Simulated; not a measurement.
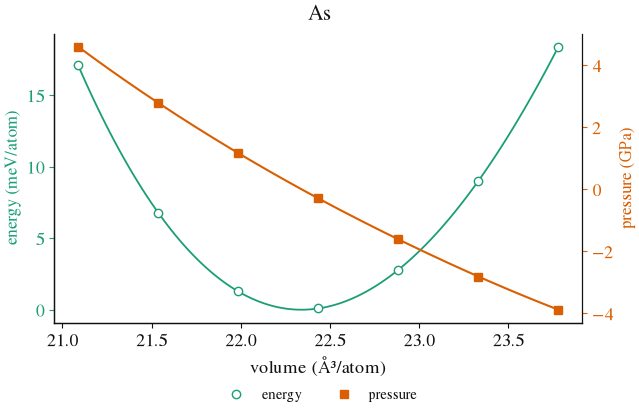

The picture above shows the energy and pressure against volume for As, space group Cmce (No. 64).

Cell as given: a = 5.795 Å, b = 5.795 Å, c = 4.470 Å, α = 90.00°, β = 90.00°, γ = 143.29°; 4 atoms.

How it was computed, with an electronic-structure code: plane-wave DFT, no spin polarisation; energies at scaled volumes of the given cell, shape and fractions fixed, counted from the fit's minimum, third-order Birch-Murnaghan fit. Level: PBEsol.

- k mesh: 8×8×6
- occupations: Fermi–Dirac
- smearing width: 0.05 eV
- potentials: built-in PAW
- wave cutoff: 420 eV
- density cutoff: 1680 eV

### What equilibrium volume and bulk modulus follow from the curve?

A third-order Birch–Murnaghan fit gives V0 = 22.34 Å³/atom, B0 = 70.7 GPa and B′ = 4.2.

### Read off the course of the pressure.

It falls from 4.60 GPa at volume 21.09 Å³/atom to −3.88 GPa at 23.78 Å³/atom, and changes sign near 22.34 Å³/atom.

Note: shape and atomic fractions are frozen while scaling, which makes layered, chain and framework solids too stiff.

The computed values:

```csv
volume (Å³/atom),energy (meV/atom),pressure (GPa)
21.09,17.09,4.60
21.54,6.79,2.79
21.99,1.28,1.17
22.43,0.09,-0.29
22.88,2.79,-1.61
23.33,9.01,-2.81
23.78,18.40,-3.88
```

Timing: a run of the PBEsol equation of state behind this (4 atoms in its input) needed 82 s (wall time) on one thread of Intel Xeon at 2.3 GHz. The host was shared, and the program was a development build.
